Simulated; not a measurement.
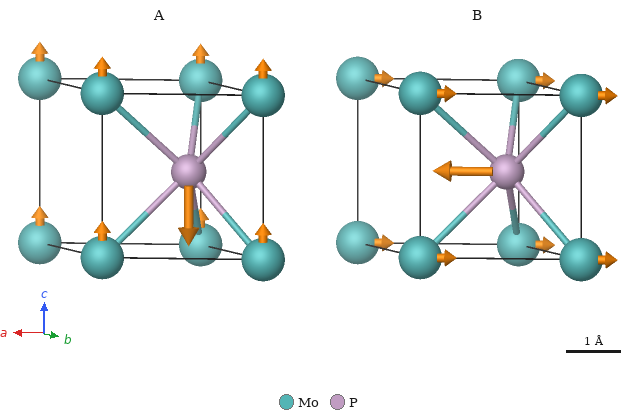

Modes of crystalline MoP relaxed at 40 GPa, space group P-6m2 (No. 187), at the zone centre (one member of each degenerate set). The orange arrows give the relative displacements of the atoms. The picture is a ball-and-stick view of the cell of the calculation, seen from a free direction.

Theory: DFT PBEsol, scalar-relativistic, plane waves, PAW.

The frequencies depend somewhat on the k-mesh and the smearing.

Give the symmetry species and the selection rules of each.

A is A₂″, infrared-active by symmetry (515 cm⁻¹). B is E′, infrared- and Raman-active by symmetry (480 cm⁻¹). In a metal the free carriers screen the infrared response.

Cost: the PBEsol phonon run behind this took 2.1 min (wall time) on one thread of Arm Neoverse V1, with a peak memory of 0.95 GiB. The host was shared, so the time is rough. The program was a development build.
